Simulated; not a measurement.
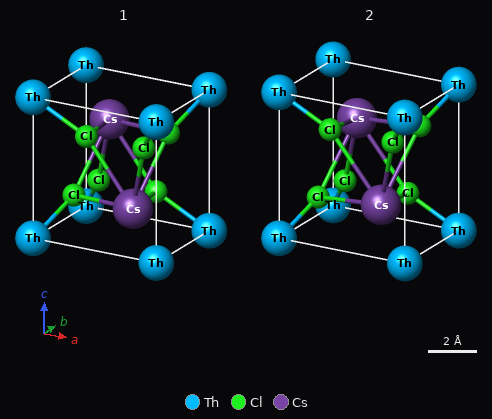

Two geometries of solid Cs2ThCl6 (set up in P-3m1), drawn at one scale. One is the start of a relaxation, the other its converged end. A ball-and-stick model of the cell of the calculation, seen slightly off an axis.

The calculation used an electronic-structure code, DFT, PAW plane waves, PBE. (plane-wave cutoff 420 eV; k-point mesh 4 × 4 × 4; occupations fermi dirac; smearing width 0.1 eV; no spin polarisation; cell and atoms relaxed; force threshold 0.03 eV/Å; at most 80 steps)

### Which one is relaxed?

Structure 2 is the relaxed one. The start is a measured structure. After 6 accepted moves (7 points after the start) the energy has fallen by 66.8 meV per atom. The largest force component goes from 1 to 0.00039 eV/Å. The pressure goes from −1.96 to −0.01 GPa. At 1 point the geometry stayed and the basis and grid were re-selected for the new cell (energy shift of 0.1 meV per atom at most each time). The largest moves relative to the cell, 0.20 Å, are those of Cl atoms. Largest moves by element: Cl 0.20 Å, Cs 0.12 Å. Th stays in place. Cell: a = b 7.634 → 7.787 Å (+2.0 %), c 6.054 → 6.269 Å (+3.6 %). Volume +7.7 %. Some distances before and after: Cl–Cs 3.628 → 3.832 Å, Cl–Cs 3.688 → 3.877 Å, Cl–Th 2.818 → 2.694 Å, Cl–Cs 3.820 → 3.899 Å. Bond angles that change, for instance: Cs–Cl–Cs 91.7° → 87.5°, Th–Cl–Cs 87.8° → 91.6°, Cs–Cl–Cs 111.7° → 108.8°. The space group stays P-3m1 (No. 164). The run took about 3 core-minutes on a shared host.
